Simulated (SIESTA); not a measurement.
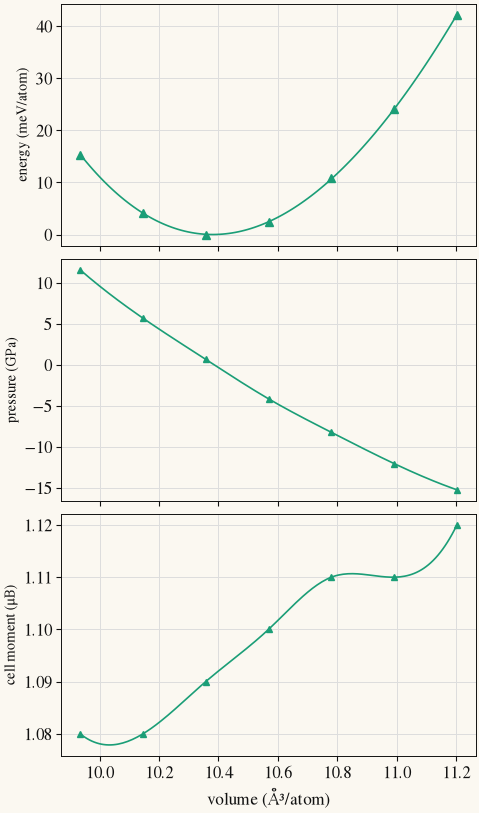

The figure shows the energy, pressure and cell moment against volume for Ni, space group P6_3/mmc (No. 194).

The given structure:
```cif
data_structure
_symmetry_space_group_name_H-M 'P 1'
_symmetry_Int_Tables_number 1
_cell_length_a 2.4480
_cell_length_b 2.4480
_cell_length_c 4.0728
_cell_angle_alpha 90.000
_cell_angle_beta 90.000
_cell_angle_gamma 120.000
_cell_volume 21.14
loop_
_atom_site_label
_atom_site_type_symbol
_atom_site_fract_x
_atom_site_fract_y
_atom_site_fract_z
_atom_site_occupancy
Ni1 Ni 0.66667 0.33333 0.75000 1
Ni2 Ni 0.33333 0.66667 0.25000 1
```

Computed with SIESTA 5.4.2: DFT in numerical atomic orbitals with pseudopotentials, collinear spins; energies at scaled volumes of the given cell, shape and fractions fixed, counted from the fit's minimum, third-order Birch-Murnaghan fit. Level: PBEsol, collinear spin.

- k mesh: 9×9×5
- occupations: Fermi–Dirac
- smearing width: 0.05 eV
- potentials: PseudoDojo 0.4 standard, converted to PSML, two zetas on semicore shells
- program settings: basis DZP, mesh cutoff 800 Ry

Q: Give the fitted equation-of-state parameters.

A: A third-order Birch–Murnaghan fit gives V0 = 10.38 Å³/atom, B0 = 238 GPa and B′ = 4.3.

Q: Read off the course of the pressure.

A: It falls from 11.58 GPa at volume 9.93 Å³/atom to −15.25 GPa at 11.20 Å³/atom, and changes sign near 10.39 Å³/atom.

Q: How does the cell moment vary with volume?

A: It rises from 1.08 μB at volume 9.93 Å³/atom to 1.12 μB at 11.20 Å³/atom.

Caveats: mulliken charges mean little with such far-reaching orbitals; short basis over semicore shells; the atomic fractions, and in a volume scan the shape, are frozen while scaling, which makes layered, chain and framework solids too stiff.

Timing: a run of the PBEsol equation of state behind this (2 atoms in its input) took 8.9 min of wall time on one thread of Arm Neoverse V1. The host was shared, so the time is rough.
